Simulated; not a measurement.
Input file:

```
crystal:
  lattice:
    - [3.6043047991, 0.0, 0.0]
    - [0.0, 3.6043047991, 0.0]
    - [0.0, 0.0, 5.2639673039]
  atoms:
    - { symbol: Hf, position: [0.5, 0.4924369097, 0.5] }
    - { symbol: Hf, position: [0.0, -0.0075630903, 0.0] }
    - { symbol: O, position: [0.0, 0.5832338042, 0.6932520932] }
    - { symbol: O, position: [0.5, 0.0832338042, 0.8067479068] }
    - { symbol: O, position: [0.5, 0.0011415227, 0.3067479068] }
    - { symbol: O, position: [0.0, 0.5011415227, 0.1932520932] }
basis:
  ecutwfc: 420
kpoints:
  mp_grid: { grid: [6, 6, 4] }
hamiltonian:
  xc: pbe
scf:
  occupations: { method: gaussian, width: 0.05 }
output:
  forces: true
  stress: true
  eigenvalues: true
  write_density: true
  write_potential: true
  elf: true
  volumetric_format: npy
```

Launched as:

```sh
dft run input.yaml --threads 2 --pin off --max-ram 5120MiB --backend cpu --events-out ev --progress --plain --runs-dir out
```

Below, planes, directions and counts refer to the conventional cell (a = 3.60 Å, b = 5.26 Å, c = 3.60 Å, α = 90.00°, β = 90.00°, γ = 90.00°).

Space group Pmn2₁; a cell that goes back to a database of computed crystals (as listed there, or changed since), not necessarily the ambient phase; not relaxed (largest force 0.6 eV/Å).

Method: DFT PBE, scalar-relativistic, plane waves, PAW.

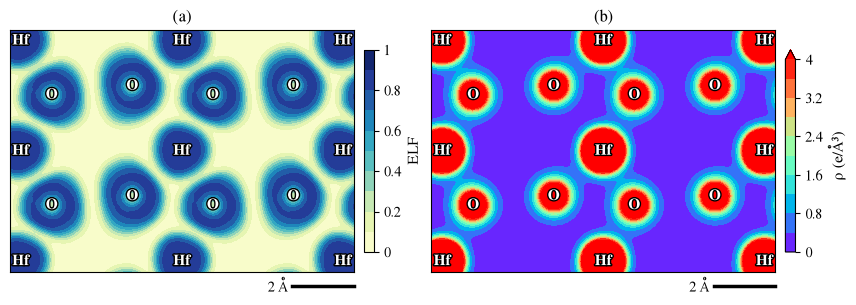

HfO$_{2}$. (a) electron localisation function; (b) valence electron density on the (100) plane of the conventional cell.

In a PAW calculation such maps are meaningful between the atoms, not at the nuclei.

Q: Read the bonding off the picture.

A: The section cuts through Hf and O sites. Hf–O (2.04 Å): ρ at the midpoint is about 0.87 e/Å³; the ELF peaks at about 0.85 in the valence shell of O, 0.6 Å from its nucleus, and drops to about 0.20 between the two atoms: no shared electron pair shows on this line. Hf–O (2.10 Å): the density is about 0.75 e/Å³ at the midpoint; the ELF peaks at about 0.85 in the valence shell of O, 0.6 Å from its nucleus, and drops to about 0.20 between the two atoms (no shared electron pair shows on this line). Hf–O (2.19 Å): ρ is about 0.58 e/Å³ halfway; the ELF peaks at about 0.85 in the valence shell of O, 0.6 Å from its nucleus, and drops to about 0.15 between the two atoms: no shared electron pair shows on this line. Between the atoms the lowest density in this plane is 0.02 e/Å³. The features right at Hf lie inside the PAW spheres, where the map follows smoothed inner orbitals and isn't to be read closely.

Q: Does the calculation give a band gap?

A: It is gapped, with a Kohn–Sham gap of 4.4 eV at the computed k-points, an upper bound to the gap of this method.

Cost: a run of the PBE single point behind this (6 atoms in its input) took 9 s of wall time on 2 threads of Arm Neoverse V2, with a peak memory of 0.38 GiB. The host was shared, and the program was a development build.
